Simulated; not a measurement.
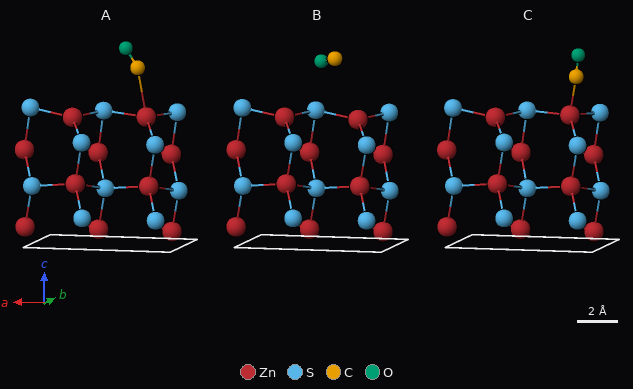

3 geometries from one constrained relaxation of a slab of composition Zn8CS8O (cut from the F-43m phase), in shuffled order. The picture is a ball-and-stick view of the cell of the calculation, outlined in the plane, without the vacuum (origin shifted), seen from a free direction.

Case: 1 CO a cell, tilted, over a bridge Zn-Zn site. The slab is the (1 1 0) face of ZnS with CO on it. 8 atoms are held fixed.

Method: DFT PBE+D3(BJ), scalar-relativistic, plane waves, PAW. (plane-wave cutoff 420 eV; k-point mesh 2 × 3 × 1; occupations gaussian; smearing width 0.05 eV; no spin polarisation; dipole correction; atoms relaxed in a fixed cell; force threshold 0.04 eV/Å; at most 100 steps)

**Put them in the order of the run, from the start to the converged end.**

B, A, C. They are steps 0, 12, 26, at +0.714 eV per cell of the calculation, +0.145 eV per cell of the calculation relative to the last. The energy falls by 0.714 eV per cell of the calculation in 23 accepted moves (26 points after the start). The largest force component left free by the constraints goes from 1.9 to 0.0048 eV/Å. The line search rejected the trial steps at points 7, 24 of the run, counted from 0. 1 step only repeated the SCF at the same geometry. The forces were under the threshold at step 20 (counted from 0), but the run went on from there. The atom that moves furthest is the O atom (2.70 Å within the plane). By element the largest moves are O 2.70 Å, C 1.77 Å, Zn 0.27 Å, S 0.02 Å. The cell stays as it was. Some distances before and after: C–Zn 3.421 → 2.201 Å, S–Zn 2.259 → 2.299 Å, S–Zn 2.345 → 2.324 Å, C–O 1.150 → 1.132 Å. New near contacts form: C–Zn (3.42 → 2.20 Å). Among the angles between lasting bonds that change: Zn–S–Zn 95.9° → 103.2°, Zn–S–Zn 92.8° → 99.6°, S–Zn–S 114.5° → 110.1°. The run took 7.5 min on 4 threads of Arm Neoverse V1 (shared host), peak memory 1.8 GiB.

Limits of the set-up: the periodic images lie only 5.4 Å apart, so the values are limited by the cell's size.
